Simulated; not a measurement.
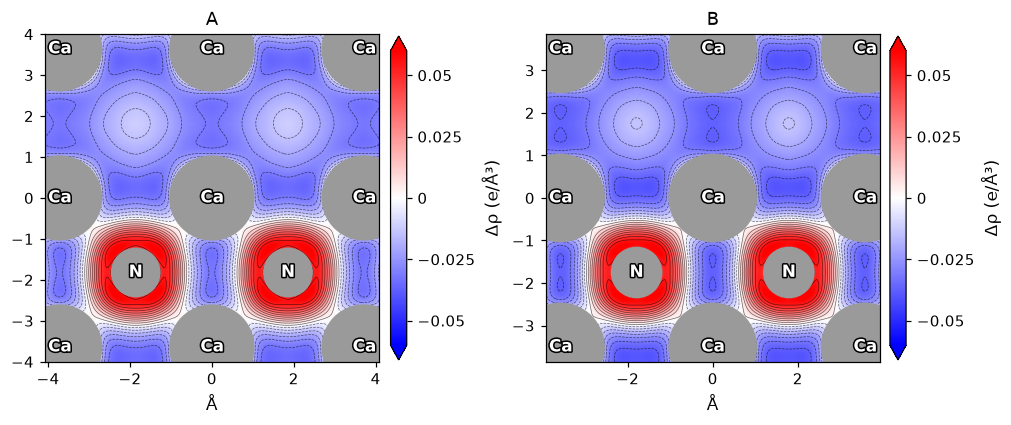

CaNiN: deformation density on the (010) plane of the conventional cell at two volumes, with the same fractional coordinates and one colour scale. Grey discs cover the cores.

Space group P4_2/mmc; spin-polarised.

Method: DFT PBE, scalar-relativistic, plane waves, PAW.

> How do the two volumes compare, and how does the bonding charge respond?

A is the larger cell: A has 112 % of the volume of B. The pressure is −1 GPa in B and −11 GPa in A. Bader charges in B: Ca +1.39, Ni +0.07 and N −1.46 e; in A: Ca +1.43, Ni +0.06 and N −1.48 e. The rearranged charge is 0.23 e an atom in B and 0.23 e in A. The net moment is 0.52 μB a cell in B and 0.65 μB in A.

Run times: of two timed runs behind this (inputs of 6 atoms), the shorter took 65 s of wall time and the longer 77 s, on 2 threads of Arm Neoverse N1. The hosts were shared with other jobs. The program was a development build.
